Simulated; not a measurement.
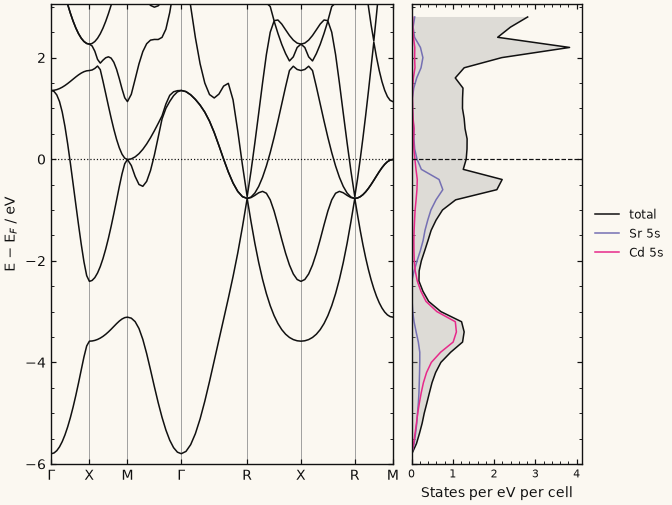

Band structure and density of states of SrCd, space group Pm-3m (No. 221), 2 atoms in the cell. DFT, PBE, PAW with the program's default frozen-core files, scalar-relativistic, no spin polarisation, 10×10×10 k mesh, 420 eV cutoff, Fermi-Dirac smearing of 0.08 eV. Energies are counted from the Fermi level. The path runs straight from each named point to the next. The partial curves are projected on Löwdin-orthogonalised atomic shells; they sum to less than the total at higher energies, where shells without a projector contribute.

A metal: 3 bands cross the Fermi level along this path. At X the nearest levels lie 2.41 eV below and 1.75 eV above the Fermi level. The density of states at the Fermi level is about 1.3 per eV and cell (mean within 0.25 eV), or 0.65 per atom.

Time and hardware: the run behind this (2 atoms in its input) took 15 s on one thread (processor not recorded). The program was a development build.
